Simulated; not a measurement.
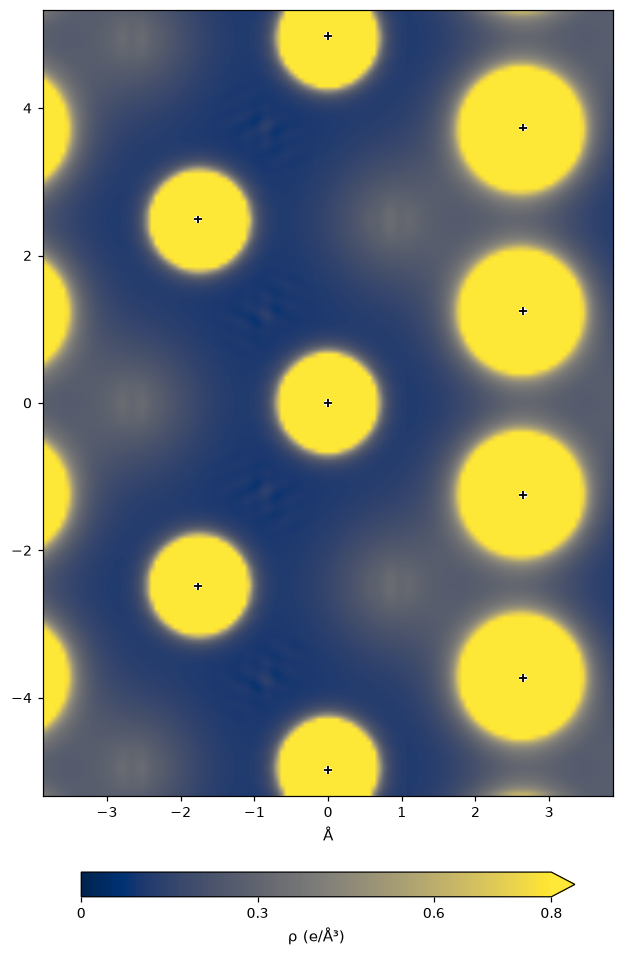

The valence pseudo-density on a plane through atoms (crosses mark nuclei in the plane).

The calculation used DFT PBE, scalar-relativistic, plane waves, PAW.

Candidates:
A. ZrC, a = 4.71 Å, b = 4.71 Å, c = 4.71 Å, α = 90.00°, β = 90.00°, γ = 90.00°. Space group Fm-3m.
B. MgCu$_{2}$, a = 7.04 Å, b = 7.04 Å, c = 7.04 Å, α = 90.00°, β = 90.00°, γ = 90.00°. Space group Fd-3m; computed without spin polarisation.
C. Ag, a = 2.94 Å, b = 2.94 Å, c = 21.55 Å, α = 90.00°, β = 90.00°, γ = 120.00°. Space group R-3m; a structure from a database of computed crystals, not necessarily the ambient phase; computed without spin polarisation.

Which candidate gave the map?

Answer. Candidate B: MgCu$_{2}$ on the (011) plane of the conventional cell, which holds Mg and Cu. Cu–Cu (2.49 Å): ρ is about 0.31 e/Å³ halfway. Mg–Cu (2.92 Å): the density is about 0.15 e/Å³ at the midpoint, with its minimum of 0.12 e/Å³ about 1.1 Å from Mg.

Time and hardware: 3 timed runs behind this (inputs of 2 to 6 atoms) took 21 s to 3.3 min of wall time each, on one thread of Arm Neoverse V1 or Intel Xeon Platinum 8259CL (Skylake/Cascade Lake). The hosts were shared with other jobs. The program was a development build.
